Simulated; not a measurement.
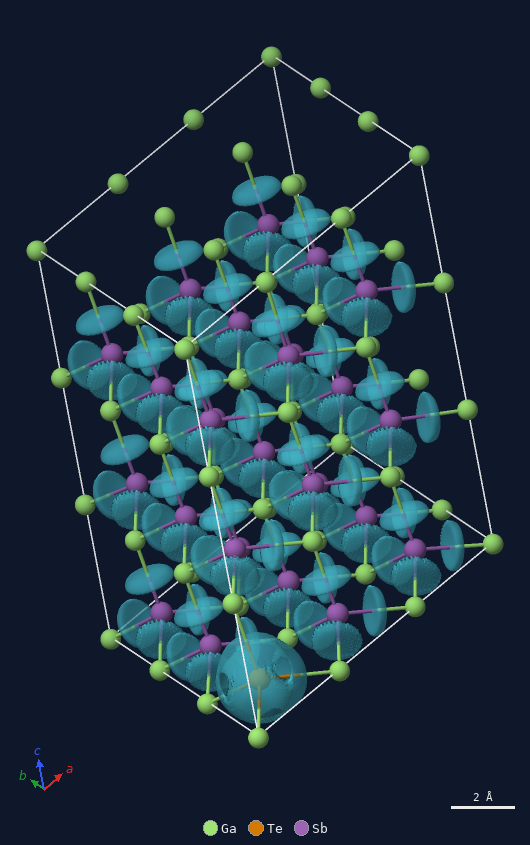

Figure. Ga27Sb26Te (cell charge +1, with a compensating background) (cell with a defect). Isosurface of the ELF at 0.6 (cyan), seen slightly off an axis. Core shells and regions of very low density are left out. Sticks mark near contacts.

All numbers below come from an electronic-structure code, DFT, PBE, plane-wave PAW, default files, scalar-relativistic.

Core electrons are frozen (PAW), and the valence fields are smoothed inside the atomic spheres.

Q: What do the ELF domains correspond to?

A: The surface consists of 104 regions between bonded Ga–Sb atoms (shared pairs) and one region on Te in which the atom's valence shell and bonds are merged, counted in one cell of 54 atoms. Regions shared between cells count once.

Values along some short contacts:
Ga–Sb (2.64 Å): the ELF peaks at about 0.70 between the atoms. Ga–Te (2.75 Å): the ELF peaks at about 0.75 between the atoms.

Time and hardware: the run behind this (54 atoms in its input) took 5.5 min of wall time on 4 threads of Arm Neoverse V2, with a peak memory of 4.8 GiB. The host was shared with other jobs. The program was a development build.
